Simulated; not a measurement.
A periodic structure is given below.

```xyz
2
Lattice="3.3889 0.0000 0.0000 0.0000 3.3889 0.0000 0.0000 0.0000 2.8806" Properties=species:S:1:pos:R:3 pbc="T T T"
Ti    0.0000    0.0000    0.0000
Ti    1.6945    1.6945    1.4403
```

### Summarise the structure in words.

The element is titanium. The atoms follow space group I4/mmm (No. 139); the Bravais lattice is body-centred tetragonal. The cell holds two atoms. Ti is linked to ten Ti at 2.80 to 2.88 Å. Some metal-metal contacts may not be counted. The bonds build a three-dimensional framework.

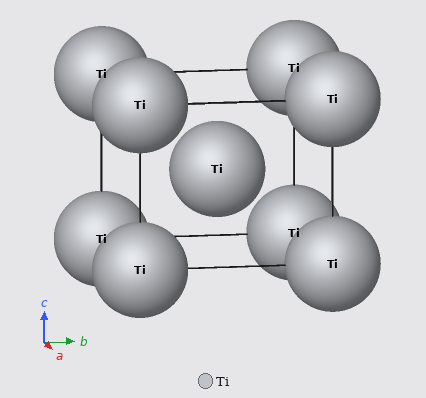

An orthographic spheres-only view of the structure, slightly off an axis. The conventional unit cell is outlined; an atom on or near a face, edge or corner is repeated at each equivalent position. Colours: titanium light grey.

The cell started as a measured structure from the Crystallography Open Database. The cell was then strained or its atoms displaced on purpose. The program was used for an electronic-structure calculation on it.

The PBEsol single point behind this took 19 s (wall time) on one thread of Intel Xeon Platinum 8375C (Ice Lake), with a peak memory of 0.6 GiB. The host was shared with other jobs. The program was a development build.
